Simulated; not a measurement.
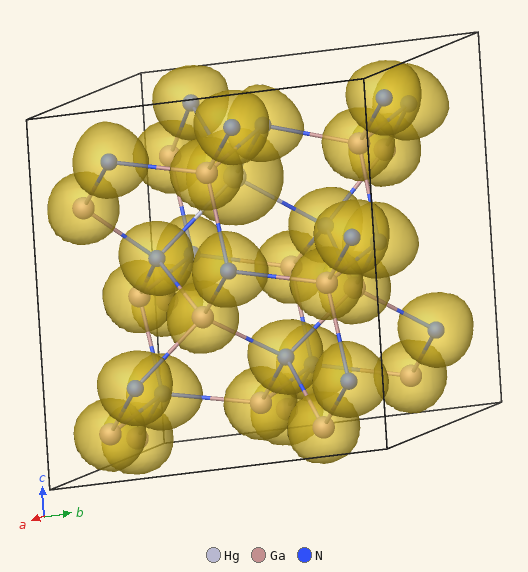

Figure 1: Ga$_{17}$HgN$_{18}$ (cell charge −1, with a compensating background) (cell with a defect). Isosurface of the valence electron density at 1 e/Å³ (yellow), seen at an oblique angle. Sticks mark near contacts.

These are results of DFT PBE, scalar-relativistic, plane waves, PAW, not measurements.

The density is the valence pseudo-density of a PAW calculation; it isn't the true density close to the nuclei.

```
CELL_PARAMETERS angstrom
4.82754 2.78718 5.24311
-4.82754 2.78718 5.24311
0.00000 -5.57436 5.24311
ATOMIC_POSITIONS crystal
Hg 0.39263 0.39263 0.72596
Ga 0.38661 0.72268 0.38898
Ga 0.72268 0.05565 0.71994
Ga 0.38661 0.05565 0.05601
Ga 0.72268 0.38661 0.38898
Ga 0.05565 0.72268 0.71994
Ga 0.72086 0.72086 0.05419
Ga 0.05346 0.05346 0.38679
Ga 0.05565 0.38661 0.05601
Ga 0.44606 0.78274 0.77939
Ga 0.44407 0.10777 0.44111
Ga 0.78274 0.44606 0.77939
Ga 0.44606 0.44606 0.11607
Ga 0.77684 0.77684 0.44510
Ga 0.10777 0.10777 0.77740
Ga 0.77684 0.11177 0.11018
Ga 0.10777 0.44407 0.44111
Ga 0.11177 0.77684 0.11018
N 0.53370 0.53370 0.86703
N 0.51292 0.84498 0.51489
N 0.84498 0.18156 0.84625
N 0.51292 0.18156 0.17832
N 0.84498 0.51292 0.51489
N 0.18156 0.84498 0.84625
N 0.84741 0.84741 0.18074
N 0.17951 0.17951 0.51284
N 0.18156 0.51292 0.17832
N 0.21625 0.58932 0.54959
N 0.23683 0.90228 0.23561
N 0.58932 0.21625 0.54959
N 0.21625 0.21625 0.92265
N 0.57113 0.57113 0.24157
N 0.90228 0.90228 0.57017
N 0.57113 0.90824 0.90446
N 0.90228 0.23683 0.23561
N 0.90824 0.57113 0.90446
```

### What does this surface tell about the bonding?

At this value the density breaks into separate islands; it holds about 70 % of the electrons treated as valence (semicore included). It bridges none of the near contacts. It is pinched off along the sampled Ga–N (1.90 Å), Hg–N (2.22 Å) and Ga–N (1.96 Å) contacts. On the grid the lowest density along these lines, outside the cores, is 0.79 e/Å³ (Ga–N, 1.90 Å), 0.61 e/Å³ (Hg–N, 2.22 Å) and 0.71 e/Å³ (Ga–N, 1.96 Å).

### Metal or insulator at this level of theory?

It is gapped, with a Kohn–Sham gap of 2.5 eV on the k-point mesh (the band edges may lie off the mesh, which would make the gap smaller).

The PBE relaxation behind this (36 atoms in its input) took 22 s on 8 threads of Arm Neoverse V2, with a peak memory of 1.2 GiB. Launch command: `dft run input.yaml --threads 8 --pin off --max-ram 16384MiB --backend cpu --events-out ev --progress --plain --runs-dir out`. The host was shared, so the time is rough. The program was a development build.
